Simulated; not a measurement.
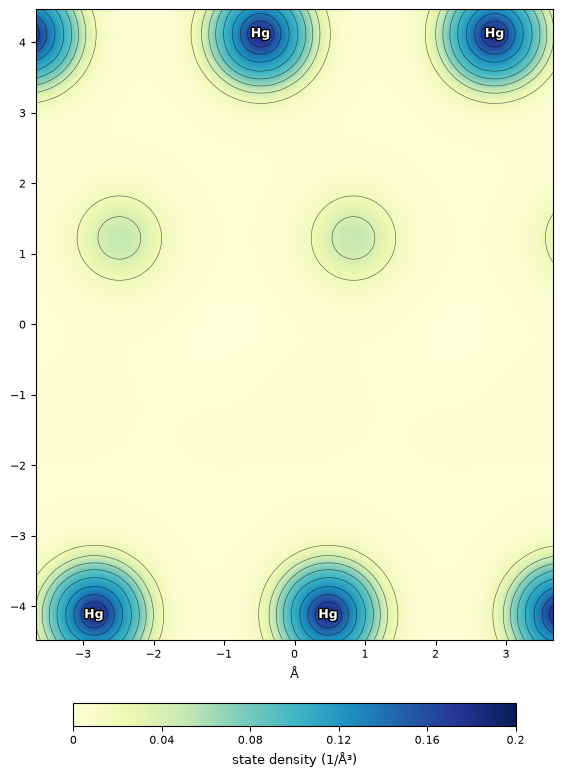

Figure 1: Hg. Density of the Kohn–Sham states from −7.7 to −5.1 eV about the Fermi level (the lower third of the occupied valence band), scaled to one electron a cell: a map on the (010) plane of the conventional cell.

Space group P-1. Spin-orbit coupling, left out here, splits and shifts the levels of such heavy elements, by tenths of an eV up to several eV. The cell comes from a database of computed structures, not from a measurement.

These are results of an electronic-structure code, DFT PBE, scalar-relativistic, plane waves, PAW, not measurements.

Core electrons are frozen (PAW), so the fields are smoothed inside the atomic spheres.

```cif
data_structure
_symmetry_space_group_name_H-M 'P 1'
_symmetry_Int_Tables_number 1
_cell_length_a 3.3206
_cell_length_b 3.4103
_cell_length_c 8.2955
_cell_angle_alpha 95.858
_cell_angle_beta 96.634
_cell_angle_gamma 115.574
_cell_volume 82.95
loop_
_atom_site_label
_atom_site_type_symbol
_atom_site_fract_x
_atom_site_fract_y
_atom_site_fract_z
_atom_site_occupancy
Hg1 Hg 0.58607 0.74142 0.33526 1
Hg2 Hg 0.41393 0.25858 0.66474 1
Hg3 Hg 0.00000 0.00000 0.00000 1
```

> Describe these states.

Projected on a minimal set of atomic orbitals (Löwdin), they are Hg 5d (95 %). It nearly vanishes midway along the shortest Hg–Hg contact.

The run took 61 s on 1 thread of Arm Neoverse N1, on a shared host, peak memory 0.72 GiB.
